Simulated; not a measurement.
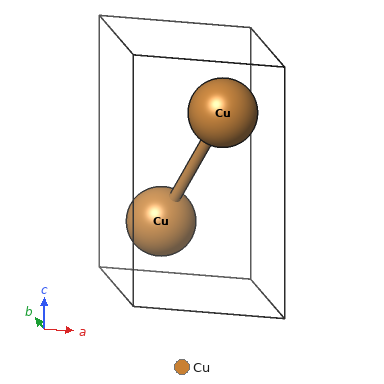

System: Cu, space group P6_3/mmc (No. 194). The picture shows the cell.

The given structure:
```yaml
crystal:
  lattice:
    - [2.51734, 0.00000, 0.00000]
    - [-1.25867, 2.18008, 0.00000]
    - [0.00000, 0.00000, 4.12916]
  atoms:
    - { symbol: Cu, position: [0.33333, 0.66667, 0.25000] }
    - { symbol: Cu, position: [0.66667, 0.33333, 0.75000] }
```

Input of one of the runs behind the figure:
```
crystal:
  lattice:
    - [2.5173441592, 0.0, 0.0]
    - [-1.2586720796, 2.1800839919, 0.0]
    - [0.0, 0.0, 4.1291634823]
  atoms:
    - { symbol: Cu, position: [0.3333333333, 0.6666666667, 0.25] }
    - { symbol: Cu, position: [0.6666666667, 0.3333333333, 0.75] }
basis:
  ecutwfc: 420
kpoints:
  mp_grid: { grid: [18, 18, 10] }
hamiltonian:
  xc: pbesol
scf:
  occupations: { method: fermi_dirac, width: 0.15 }
output:
  eigenvalues: true
phonons:
  method: dfpt
  eigenvectors: true
```

Launched with:
```bash
dft run input.yaml --threads 1 --pin off --max-ram 3072MiB --backend cpu --events-out ev --progress --plain --runs-dir out
```

Calculation: mode Grüneisen parameters, minus d ln(frequency) over d ln(volume), from cells at 0.98 and 1.02 times the rest volume with shape and atoms relaxed, modes matched by rank; plane waves with PAW datasets, Γ-centred k mesh. Level: PBEsol, no spin polarisation.

- wave cutoff: 420 eV
- k mesh: 18×18×10
- occupations: Fermi–Dirac
- smearing width: 0.15 eV
- phonon method: linear response
- q mesh: 1×1×1

What does the calculation give for the mode Grüneisen parameters against frequency?

They run from 1.75 to 2.36; none is negative, so every mode shown stiffens under compression.

```
     at  frequency (cm⁻¹)     γ
(0 0 0)             111.6  1.75
(0 0 0)             111.6  1.75
(0 0 0)             260.1  2.36
```

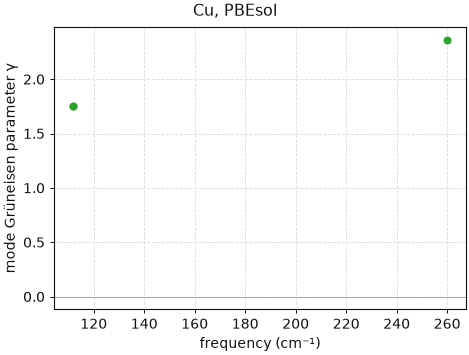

Note: metal sensitive to the k mesh.

Wall time of the runs: PBEsol fixed-volume relaxation (2 runs, 2 atoms), 22 to 27 s each; PBEsol cell relaxation (2 atoms), 39 s; PBEsol phonon run (3 runs), 86 to 90 s each. They ran on one thread of Arm Neoverse V1. The times give a sense of scale, and aren't a controlled comparison. The hosts were shared, so the times are rough. The program was a development build.
